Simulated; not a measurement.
## W: geometry relaxation (part 2 of 2)

W (P1, 8 atoms in the cell); DFT PBEsol, scalar-relativistic, plane waves, PAW; cutoff 420 eV, 8×8×8 k-mesh, Gaussian smearing of 0.15 eV. The structure derives from an entry of the Crystallography Open Database. The run did not end well. It belongs to a series of runs on one base structure; here: all atoms moved at random, sigma 0.15 A a component, cell strained at random, sigma 0.1; relaxed back.

Geometry of the input (Å; fractional positions):
```
5.7340  0.0836  -0.0038
0.0836  4.5111  0.1095
-0.0038  0.1095  5.3253
W  -0.0022  0.0074  0.0020
W  0.4505  0.4733  0.5248
W  0.0268  0.5084  0.2509
W  0.0091  0.5216  0.7297
W  0.2601  0.0320  0.5019
W  0.7704  0.0242  0.5087
W  0.5324  0.7189  0.0069
W  0.4528  0.2142  -0.0249
```

Output, continued
```
SCF iter   1: F=—  HF=-82051.800936 eV  |F-HF|=—  |Δ(HF+E_count)|=         —  Δρ=3.81e-3  dr2=1.47e-2  ethr=1.30e-5  ⟨swp⟩=2.0  Hψ=84236  notcnv=0
preconditioner: auto → Kerker (q_TF=auto, 2.670 Å⁻¹)  [metal: Δε(μ)=0.059 eV  Ē_g=5.137 eV  σ=0.150 eV  W_gap=0.21  n_scr=32 (ndim 8)  ℏωp=22.8 eV  f_vac=0.000  D(μ)=2.14/eV (n_scr^D=6)]
SCF iter   2: F=—  HF=-82051.798179 eV  |F-HF|=—  |Δ(HF+E_count)|=   2.76e-3  Δρ=2.21e-3  dr2=5.06e-3  ethr=1.30e-5  ⟨swp⟩=1.0  Hψ=17680  notcnv=0
SCF iter   3: F=—  HF=-82051.796656 eV  |F-HF|=—  |Δ(HF+E_count)|=   1.52e-3  Δρ=4.20e-4  dr2=5.26e-4  ethr=4.52e-6  ⟨swp⟩=2.0  Hψ=25328  notcnv=0
SCF iter   4: F=—  HF=-82051.796666 eV  |F-HF|=—  |Δ(HF+E_count)|=   1.02e-5  Δρ=1.49e-4  dr2=2.84e-5  ethr=4.70e-7  ⟨swp⟩=2.0  Hψ=22637  notcnv=0
SCF iter   5: F=—  HF=-82051.796658 eV  |F-HF|=—  |Δ(HF+E_count)|=   7.82e-6  Δρ=2.65e-5  dr2=1.42e-6  ethr=2.54e-8  ⟨swp⟩=2.0  Hψ=23949  notcnv=0
SCF iter   6: F=-82051.796658 eV  HF=-82051.796658 eV  |F-HF|=1.26e-7  |Δ(HF+E_count)|=   2.06e-7  Δρ=9.20e-6  dr2=1.63e-7  ethr=7.14e-10  ⟨swp⟩=6.8  Hψ=67142  notcnv=0
SCF 5 converged in 6 iterations: F = -82051.796658 eV  dr2 = 1.63e-7
relax step   5: F+E_penalty+E_count = -82051.79665810 eV  Δ(F+E_penalty+E_count) = -4.549e-2 eV  max|allowed force component| = 1.704e-2 eV/Å  Δτ_max = 0.0318 Å  P = -0.114 GPa  Ω = 127.454 Å³  energy of the carried Pulay correction = +3.452e-3 eV  (6 SCF iters, dr2 threshold 8.00e-7 eV, accepted)
Crystal: 8 atoms, lattice volume = 127.415 Å³
iter 1 solved again at ethr=3.18e-8 eV; its pass at ethr=3.10e-3 eV (dr2=3.56e-5 eV) is discarded
SCF iter   1: F=—  HF=-82051.796722 eV  |F-HF|=—  |Δ(HF+E_count)|=         —  Δρ=2.10e-4  dr2=3.89e-5  ethr=3.18e-8  ⟨swp⟩=3.0  Hψ=80830  notcnv=0
preconditioner: auto → Kerker (q_TF=auto, 2.670 Å⁻¹)  [metal: Δε(μ)=0.069 eV  Ē_g=5.138 eV  σ=0.150 eV  W_gap=0.25  n_scr=32 (ndim 8)  ℏωp=22.8 eV  f_vac=0.000  D(μ)=2.14/eV (n_scr^D=6)]
SCF iter   2: F=—  HF=-82051.796809 eV  |F-HF|=—  |Δ(HF+E_count)|=   8.62e-5  Δρ=1.20e-4  dr2=1.34e-5  ethr=3.18e-8  ⟨swp⟩=1.0  Hψ=17680  notcnv=0
SCF iter   3: F=—  HF=-82051.796805 eV  |F-HF|=—  |Δ(HF+E_count)|=   3.81e-6  Δρ=2.01e-5  dr2=1.18e-6  ethr=1.20e-8  ⟨swp⟩=2.0  Hψ=23478  notcnv=0
SCF iter   4: F=-82051.796804 eV  HF=-82051.796805 eV  |F-HF|=7.42e-8  |Δ(HF+E_count)|=   2.25e-7  Δρ=8.12e-6  dr2=1.06e-7  ethr=1.23e-10  ⟨swp⟩=5.1  Hψ=65648  notcnv=0
SCF 6 converged in 4 iterations: F = -82051.796804 eV  dr2 = 1.06e-7
relax step   6: F+E_penalty+E_count = -82051.79680450 eV  Δ(F+E_penalty+E_count) = -1.464e-4 eV  max|allowed force component| = 1.209e-3 eV/Å  Δτ_max = 0.0013 Å  P = -0.018 GPa  Ω = 127.415 Å³  energy of the carried Pulay correction = +3.466e-3 eV  (4 SCF iters, dr2 threshold 1.37e-7 eV, accepted)
```

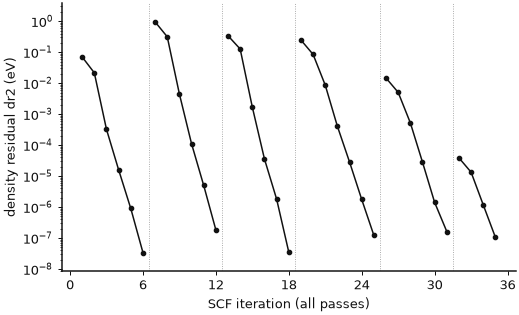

*Convergence of the self-consistent field: density residual dr2 against the SCF iteration. The dotted lines part the SCF passes of the relaxation: geometry steps, rejected trials and re-solves on a re-selected basis.*

The 6 passes take 4 to 7 iterations each, 35 in all.

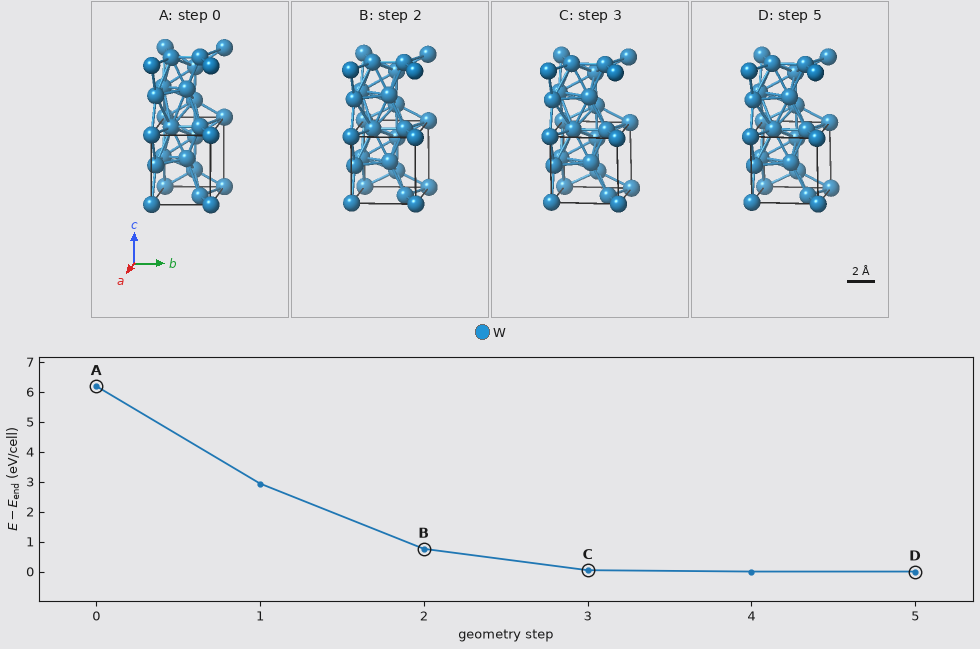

*Frames of the relaxation (ball-and-stick view of the cell of the calculation, repeated 1 × 1 × 2, seen slightly off an axis) above the curves, on which the letters mark them (the first geometry is step 0 here and step 1 in the log).*

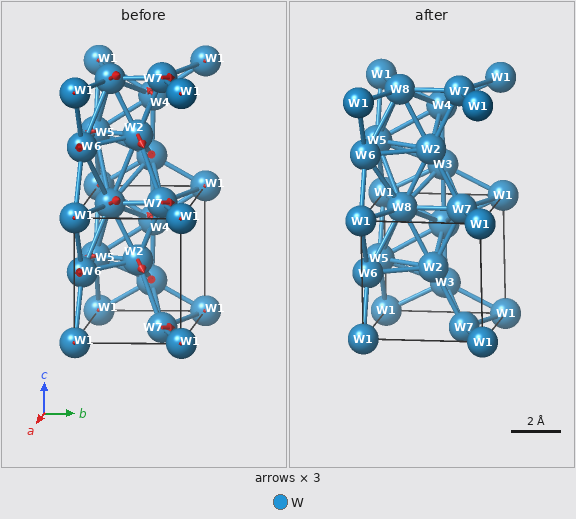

*Before (left) and after (right) the relaxation, at one scale (ball-and-stick view of the cell of the calculation, repeated 1 × 1 × 2, seen slightly off an axis). The red arrows give the displacements (without the part carried along by the change of the cell), magnified 3 times.*

The run was cut off at its time limit before it had confirmed the relaxation, so the last structure need not be the relaxed one. W8 moves most relative to the cell: 0.32 Å. The volume changes by −7.4 %, with a 5.735 → 5.033 Å (−12.2 %), b 4.513 → 5.031 Å (+11.5 %), c 5.326 → 5.032 Å (−5.5 %), α 87.4° → 90.0°, γ 88.1° → 90.0°. Among the contacts that change: W3–W8 3.900 → 3.082 Å, W2–W3 3.619 → 2.813 Å, W4–W8 3.735 → 3.082 Å, W2–W4 3.400 → 2.813 Å. The space group (tolerance 0.01 Å) goes from P1 (No. 1) to Pm-3n (No. 223). After 5 geometry steps the energy has fallen by 6.191 eV per cell of the calculation. The largest force component goes from 4.3 to 0.0012 eV/Å. The pressure goes from −2.79 to −0.02 GPa. (Atoms are counted from 1 in the order of the input.)

```
Basis set: ecut = 420 eV, 2517 PW (Γ), exchange–correlation on 72×72×72 points (8 copies of the dense FFT grid, shifted against one another)
Initial wavefunctions: pseudopotential atomic-orbital guess (no wavefunctions were taken with the density)
```

Trajectory as extended XYZ (Å, eV, eV/Å), 6 frames, from step=1 to step=6
```
8
Lattice="5.7340 0.0836 -0.0038 0.0836 4.5111 0.1095 -0.0038 0.1095 5.3252" Properties=species:S:1:pos:R:3:forces:R:3 step=1 energy=-82045.60537 pressure_GPa=-2.79
W    -0.0117    0.0334    0.0116   -0.4325   0.4283  -0.1795
W     2.6208    2.2302    2.8447    4.3471   3.9218  -1.6559
W     0.1953    2.3233    1.3917   -0.6353  -0.0452  -0.3865
W     0.0932    2.4338    3.9430   -1.1465   0.0956   1.0185
W     1.4920    0.2209    2.6754   -1.9432  -3.9704  -0.3806
W     4.4174    0.2294    2.7085   -0.5369  -1.1325  -0.1939
W     3.1131    3.2883    0.1137    1.1771  -0.6118   0.8808
W     2.6143    1.0012   -0.1110   -0.8298   1.3143   0.8971
8
Lattice="5.4616 0.0716 0.0131 0.0683 4.6580 0.0904 0.0120 0.0939 5.1765" Properties=species:S:1:pos:R:3:forces:R:3 step=2 energy=-82048.85813 pressure_GPa=-1.57
W    -0.0402    0.0487    0.0078    0.0266  -0.1074  -0.0760
W     2.6487    2.3589    2.6854    2.2252   1.5270  -0.6446
W     0.1484    2.3950    1.3284   -0.7389   0.0929   0.1376
W     0.0373    2.4988    3.8690   -0.3736  -0.5860   0.3613
W     1.4033    0.1382    2.5884   -0.5979  -1.5572  -0.1130
W     4.1838    0.1468    2.6324   -0.7636  -0.5662  -0.2280
W     2.9987    3.4052    0.1496   -0.4729   0.5019   0.0108
W     2.4749    1.0668   -0.0610    0.6951   0.6951   0.5518
8
Lattice="5.1971 0.0002 -0.0264 0.0044 4.8704 0.0539 -0.0254 0.0587 5.0922" Properties=species:S:1:pos:R:3:forces:R:3 step=3 energy=-82051.03751 pressure_GPa=-1.24
W    -0.0002    0.0140    0.0121   -0.1165   0.0847  -0.1353
W     2.4898    2.4275    2.5797    1.7325   1.1109  -0.3916
W     0.0232    2.4636    1.2769   -0.6312   0.0185   0.1731
W    -0.0326    2.5376    3.8144   -0.2568  -0.5958   0.2231
W     1.3288    0.0732    2.5440   -0.3575  -0.9528  -0.0098
W     3.9405    0.0576    2.5496   -0.4630  -0.3962  -0.2295
W     2.6953    3.5963    0.0608   -0.8104   0.2709  -0.1630
W     2.4955    1.1535   -0.0383    0.9028   0.4598   0.5331
8
Lattice="5.0044 -0.0307 -0.0045 -0.0253 5.0740 -0.0158 -0.0045 -0.0175 5.0285" Properties=species:S:1:pos:R:3:forces:R:3 step=4 energy=-82051.75117 pressure_GPa=-0.57
W    -0.0045   -0.0029    0.0057    0.0597   0.0726  -0.0327
W     2.4602    2.5074    2.5023    0.5449   0.1846  -0.0131
W    -0.0150    2.5425    1.2412   -0.1696  -0.1149   0.1086
W    -0.0210    2.5203    3.7591   -0.1115   0.0647  -0.0229
W     1.2727    0.0003    2.5168   -0.1680  -0.2448  -0.0509
W     3.7758   -0.0325    2.5232   -0.2188  -0.0314  -0.1574
W     2.4823    3.7851   -0.0136   -0.0276  -0.0477   0.0171
W     2.4862    1.2443   -0.0142    0.0908   0.1170   0.1511
8
Lattice="5.0335 0.0035 0.0000 0.0028 5.0308 0.0013 0.0001 0.0015 5.0332" Properties=species:S:1:pos:R:3:forces:R:3 step=5 energy=-82051.79666 pressure_GPa=-0.11
W     0.0007    0.0001   -0.0001   -0.0149  -0.0031  -0.0021
W     2.5181    2.5182    2.5175   -0.0036  -0.0030   0.0018
W     0.0007    2.5168    1.2590    0.0079  -0.0112  -0.0101
W     0.0009    2.5155    3.7750    0.0072   0.0160   0.0137
W     1.2587    0.0018    2.5159    0.0106  -0.0017   0.0114
W     3.7760    0.0037    2.5166   -0.0167  -0.0025   0.0033
W     2.5185    3.7747    0.0022    0.0046  -0.0074  -0.0170
W     2.5172    1.2588    0.0004    0.0050   0.0129  -0.0010
8
Lattice="5.0326 0.0004 -0.0000 0.0003 5.0310 0.0004 -0.0000 0.0005 5.0324" Properties=species:S:1:pos:R:3:forces:R:3 step=6 energy=-82051.79680 pressure_GPa=-0.02
W     0.0000    0.0000    0.0000    0.0001   0.0000  -0.0001
W     2.5164    2.5159    2.5164    0.0003  -0.0001   0.0001
W     0.0001    2.5157    1.2583    0.0002  -0.0004  -0.0011
W     0.0001    2.5158    3.7745    0.0000   0.0002   0.0012
W     1.2582    0.0003    2.5162    0.0004  -0.0004   0.0002
W     3.7745    0.0005    2.5162   -0.0008   0.0005  -0.0003
W     2.5166    3.7734    0.0003   -0.0007  -0.0002   0.0001
W     2.5163    1.2579    0.0001    0.0004   0.0004  -0.0001
```

The PBEsol cell relaxation behind this (8 atoms in its input) was stopped at its time limit after 12 min of wall time on 2 threads of Arm Neoverse V2, with a peak memory of 1.7 GiB. Command: `dft run input.yaml --threads 2 --pin off --max-ram 5120MiB --backend cpu --events-out ev --progress --plain --runs-dir out`. The host was shared, so the time is rough. The program was a development build.
